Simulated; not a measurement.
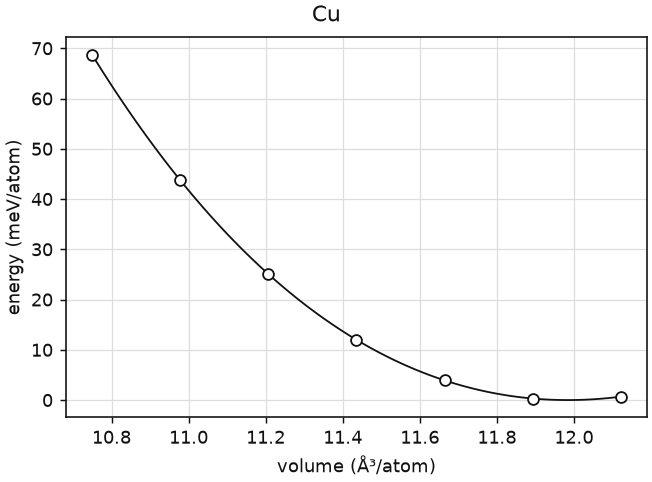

The plot gives the computed energy against volume for Cu, space group P6_3/mmc (No. 194).

Starting cell:
```xyz
2
Lattice="2.5341 0.0000 0.0000 -1.2670 2.1946 0.0000 0.0000 0.0000 4.1126" Properties=species:S:1:pos:R:3 pbc="T T T"
Cu    1.2670    0.7315    3.0844
Cu    0.0000    1.4631    1.0281
```

Calculation: plane-wave DFT, no spin polarisation; energies at scaled volumes of the given cell, shape and fractions fixed, counted from the fit's minimum, third-order Birch-Murnaghan fit. Level: PBE.

k mesh 12×12×7; occupations Fermi–Dirac; smearing width 0.05 eV; potentials built-in PAW; wave cutoff 420 eV; density cutoff 1680 eV.

From this curve and the settings, what does the calculation give for the pressure at the same points?

The pressure falls from 19.86 GPa at volume 10.75 Å³/atom to −1.54 GPa at 12.12 Å³/atom, and changes sign near 11.99 Å³/atom.

```json
{"volume (Å³/atom)": "10.75", "pressure (GPa)": "19.86"}
{"volume (Å³/atom)": "10.98", "pressure (GPa)": "15.20"}
{"volume (Å³/atom)": "11.21", "pressure (GPa)": "11.05"}
{"volume (Å³/atom)": "11.44", "pressure (GPa)": "7.34"}
{"volume (Å³/atom)": "11.66", "pressure (GPa)": "4.03"}
{"volume (Å³/atom)": "11.89", "pressure (GPa)": "1.08"}
{"volume (Å³/atom)": "12.12", "pressure (GPa)": "-1.54"}
```

Limits of the calculation: the atomic fractions, and in a volume scan the shape, are frozen while scaling, which makes layered, chain and framework solids too stiff.

A run of the PBE equation of state behind this (2 atoms in its input) took 4.7 s on 2 threads of Intel Xeon 6975P-C (Granite Rapids). The host was shared, and the program was a development build.
